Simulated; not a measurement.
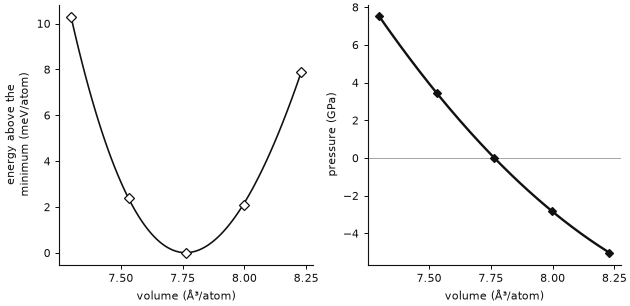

The plot gives the computed energy above the minimum and pressure against volume for HfH₃, space group P6_3/mmc (No. 194).

Cell as given: a = 4.725 Å, b = 4.725 Å, c = 3.213 Å, α = 90.00°, β = 90.00°, γ = 120.00°; 8 atoms.

Calculation: third-order Birch-Murnaghan fit to density functional energies at scaled volumes of the given relaxed cell, shape and atoms relaxed at each volume (as far as symmetry leaves them free); energies count from the fitted minimum; plane waves with PAW datasets, Γ-centred k mesh. Level: r2SCAN, no spin polarisation.

```csv
setting,value
wave cutoff,500 eV
k mesh,9×9×12
occupations,Gaussian
smearing width,0.1 eV
```

Give the values behind the plot as a table.

```json
{"volume (Å³/atom)": "7.298", "energy above the minimum (meV/atom)": "10.3", "pressure (GPa)": "7.51"}
{"volume (Å³/atom)": "7.531", "energy above the minimum (meV/atom)": "2.4", "pressure (GPa)": "3.44"}
{"volume (Å³/atom)": "7.764", "energy above the minimum (meV/atom)": "0.0", "pressure (GPa)": "0.00"}
{"volume (Å³/atom)": "7.997", "energy above the minimum (meV/atom)": "2.1", "pressure (GPa)": "-2.82"}
{"volume (Å³/atom)": "8.230", "energy above the minimum (meV/atom)": "7.9", "pressure (GPa)": "-5.03"}
```

Wall-clock times with 8 atoms in the input, where recorded: r2SCAN fixed-volume relaxation (4 runs), 54 to 64 s each; r2SCAN cell relaxation, 96 s. They ran on 2 threads of Arm Neoverse V1. The times give a sense of scale, and aren't a controlled comparison. The hosts were shared, so the times are rough. The program was a development build.
